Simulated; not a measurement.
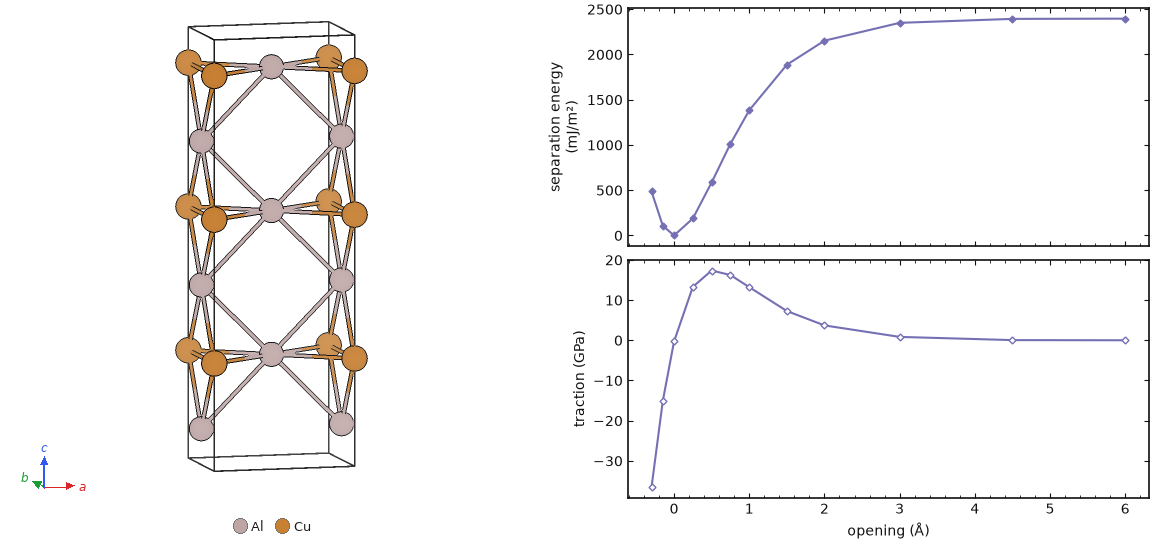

Plotted: separation energy and traction against opening for Al₂Cu, space group P4/mmm (No. 123). The cell is drawn beside the plot.

The given structure:
```
CELL_PARAMETERS angstrom
0.00000 -4.08417 0.00000
0.00000 0.00000 -2.84639
12.25252 0.00000 0.00000
ATOMIC_POSITIONS crystal
Al 0.00000 0.50000 0.08332
Al 0.00000 0.50000 0.41665
Al 0.00000 0.50000 0.74998
Al 0.50000 0.50000 0.91665
Al 0.50000 0.50000 0.24998
Al 0.50000 0.50000 0.58332
Cu 0.00000 0.00000 0.24998
Cu 0.00000 0.00000 0.58332
Cu 0.00000 0.00000 0.91665
```

Computed with an electronic-structure code: rigid opening of a crystal across a plane by lengthening cell vector c along the normal, one cut a cell, unrelaxed, by plane-wave density functional theory with PAW datasets, free energies less that of the undisturbed cell; scalar-relativistic. Level: PBEsol, no spin polarisation.

- wave cutoff: 420 eV
- k mesh: 11×16×4
- occupations: Gaussian
- smearing width: 0.15 eV
- k shift: (0, 0, 0) (mesh steps)
- start: relaxed
- height of the cut: 0 (fraction of cell vector c)

### What work of separation does the curve reach?

The energy levels off at about 2400 mJ/m², the work of separating the two rigid halves, or 1200 mJ/m² for each new face on average.

### Is the starting structure at a minimum along this coordinate?

Yes: the energy rises on both sides of the starting structure, which is therefore a minimum along this path.

Cost: 12 of the runs behind this (PBEsol single point; inputs of 9 atoms) took 33 to 70 s of wall time each (median 53 s), on 2 threads of Intel Xeon at 2.7 GHz. Launch command: `dft run input.yaml --threads 2 --pin off --max-ram 5120MiB --backend cpu --events-out ev --progress --plain --runs-dir out`. The hosts were shared with other jobs. The program was a development build.
